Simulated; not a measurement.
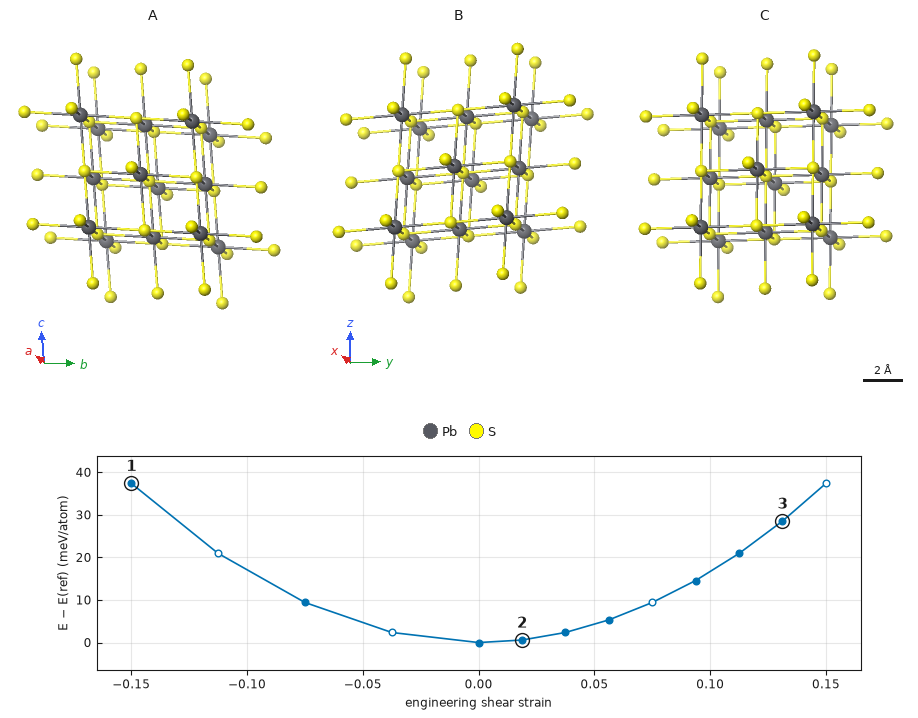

A scan of crystalline PbS (Fm-3m): the cell is strained in shear in the yz plane, with the atoms kept at their fractional coordinates. x, y and z are the Cartesian axes of the input. The frames are shuffled; the numbered points of the plot belong to them. Hollow markers are points alike by symmetry, not computed again. Style: ball-and-stick. Shown: the conventional cell (4 times the calculation's cell), along the a axis, with a slight tilt. Lengths and directions refer to the drawn axes.

These are results of DFT PBE, scalar-relativistic, plane waves, PAW, not measurements. (plane-wave cutoff 420 eV; k-point mesh 10 × 10 × 10; occupations gaussian; smearing width 0.03 eV; no spin polarisation). Energies (free energies at the smearing named) are counted from the cell as listed in its source, which wasn't relaxed.

Question: Which frame belongs to which numbered point?

Answer: Point 1 is frame A (the strain −0.15, 37.4 meV/atom); 2 is frame C (the strain 0.0187, 0.6 meV/atom); 3 is frame B (the strain 0.1312, 28.5 meV/atom). Of the computed points the lowest is at the strain 0.00, 0.0 meV/atom. The end points stand at 37.4 meV/atom (−0.15) and 37.4 meV/atom (0.15). The unrelaxed reference is under a pressure of 2.3 GPa. The distortion takes the space group from Fm-3m to Immm. At the strain −0.15 the cell of the drawing goes b 5.930 → 5.947 Å, c 5.930 → 5.947 Å, α 90.0° → 98.6°. The band gap on the mesh, 0.35 eV in the reference, closes at −0.15, −0.075, 0.0937, 0.1125, 0.1312.

Run times: 9 of the runs behind this (PBE single point; inputs of 2 atoms) took 2.2 to 7 s of wall time each (median 5.2 s), on one thread of Arm Neoverse V2. Launch command: `dft run input.yaml --threads 1 --pin off --max-ram 2560MiB --backend cpu --events-out ev --progress --plain --runs-dir out`. The hosts were shared, so the times are rough. The program was a development build.
